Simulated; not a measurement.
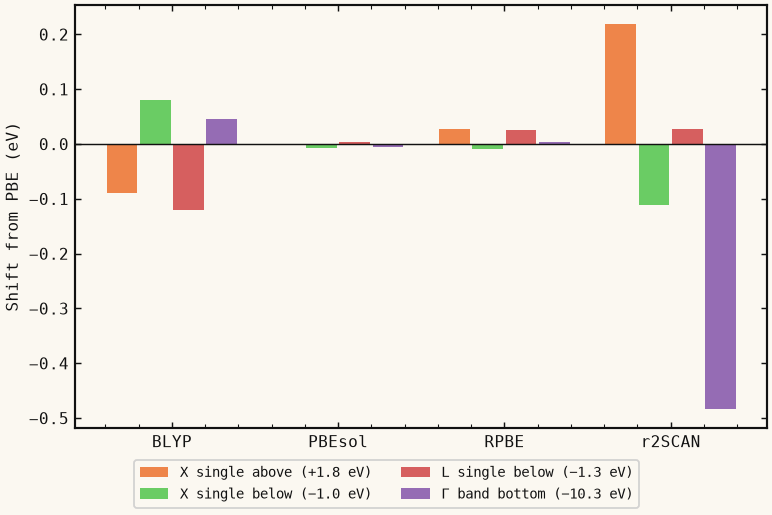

Levels near the Fermi level of fcc Zn, space group Fm-3m (No. 225), 1 atom in the primitive cell (cubic a = 3.930 Å), a metal, by five methods on one cell, as shifts from PBE. Each level is counted from the Fermi level of its run and named by k point, degeneracy (spin aside) and side; the legend gives its PBE energy; the band bottom is the lowest valence level above the core-like shells.

Which method departs most from PBE, and how?

r2SCAN: it moves X single above by +0.22 eV, X single below by −0.11 eV, L single below by +0.03 eV and Γ band bottom by −0.48 eV. At these levels the other methods stay within 0.12 eV of PBE.

How does the occupied bandwidth compare?

The Fermi level lies 10.26 eV (BLYP), 10.31 eV (PBE), 10.32 eV (PBEsol), 10.31 eV (RPBE) and 10.79 eV (r2SCAN) above the band bottom.

```
method  X single above (eV)  X single below (eV)  L single below (eV)  Γ band bottom (eV)
  BLYP                 1.69                −0.88                −1.45              −10.26
   PBE                 1.78                −0.95                −1.33              −10.31
PBEsol                 1.78                −0.96                −1.32              −10.32
  RPBE                 1.80                −0.96                −1.30              −10.31
r2SCAN                 2.00                −1.07                −1.30              −10.79
```

Settings. BLYP: BLYP with D4 dispersion, all-electron LAPW, 12×12×12 k mesh, Fermi-Dirac smearing of 0.15 eV. PBE: all-electron LAPW, 12×12×12 k mesh, Fermi-Dirac smearing of 0.05 eV. PBEsol: all-electron LAPW, 12×12×12 k mesh, Gaussian smearing of 0.1 eV. RPBE: all-electron LAPW, 12×12×12 k mesh, Gaussian smearing of 0.1 eV. r2SCAN: all-electron LAPW, 12×12×12 k mesh, Fermi-Dirac smearing of 0.05 eV. No run carries moments or holds spin-orbit coupling.

This isn't the form of Zn at room conditions, which is hcp. The meshes or smearings differ, which moves the Fermi levels by some hundredths of an eV or more.

Wall-clock times: RPBE single point, 3.5 s; PBEsol single point, 3.8 s; PBE single point, 4.4 s; r2SCAN band structure, 8 s; BLYP+D4 band structure, 43 s. They ran on one thread of various AMD EPYC and Arm Neoverse processors. Launch command of the longest: `dft run input.yaml --threads 1 --pin off --max-ram 2560MiB --backend cpu --events-out ev --progress --plain --runs-dir out`. This isn't a like-for-like benchmark. The hosts were shared, so the times are rough. The program was a development build.
